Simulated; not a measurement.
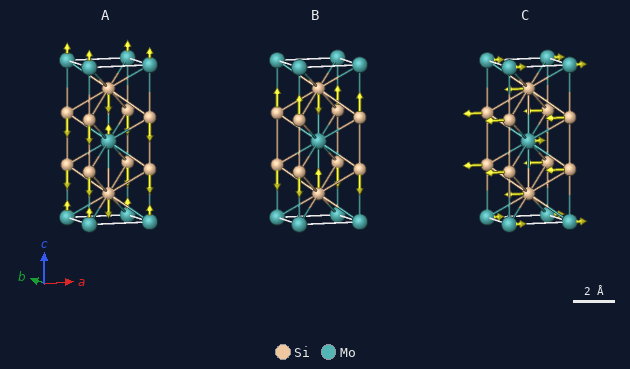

Three optical modes of solid Si$_{2}$Mo relaxed at 7 GPa at the zone centre, in no order (one member of each degenerate set). Displacements are drawn as yellow arrows; their common scale and sign are arbitrary. Style: ball-and-stick. Shown: the conventional cell (2 times the calculation's cell), slightly off an axis. Lengths and directions refer to the drawn axes.

Method: DFT PBEsol, scalar-relativistic, plane waves, PAW. Settings: plane-wave cutoff 420 eV; k-point mesh 18 × 18 × 18; occupations fermi dirac; smearing width 0.15 eV; target pressure 7 GPa; no spin polarisation.

The frequencies depend somewhat on the k-mesh and the smearing.

Order them from the lowest to the highest frequency (imaginary ones first).

Answer. C (295 cm⁻¹), A (337 cm⁻¹), B (452 cm⁻¹). C, E_u: The Si sublattice moves against the Mo sublattice, along a; the kinetic energy is shared as Si 63 %, Mo 37 %. A, A₂u: The Si sublattice moves against the Mo sublattice, along c; it stretches the Mo–Si bonds (2.60 Å); the kinetic energy is shared as Si 63 %, Mo 37 %. B, A₁g: The Mo atoms stay at rest; all motion is along c; atoms of one kind move against one another, with no net shift of their sublattice; it stretches the shortest Si–Si bonds (2.57 Å). The crystal is metallic in this run.

The PBEsol phonon run behind this took 3.3 min of wall time on one thread of Arm Neoverse V2, with a peak memory of 1.7 GiB. Launch command: `dft run input.yaml --threads 1 --pin off --max-ram 3072MiB --backend cpu --events-out ev --progress --plain --runs-dir out`. The host was shared, so the time is rough. The program was a development build.
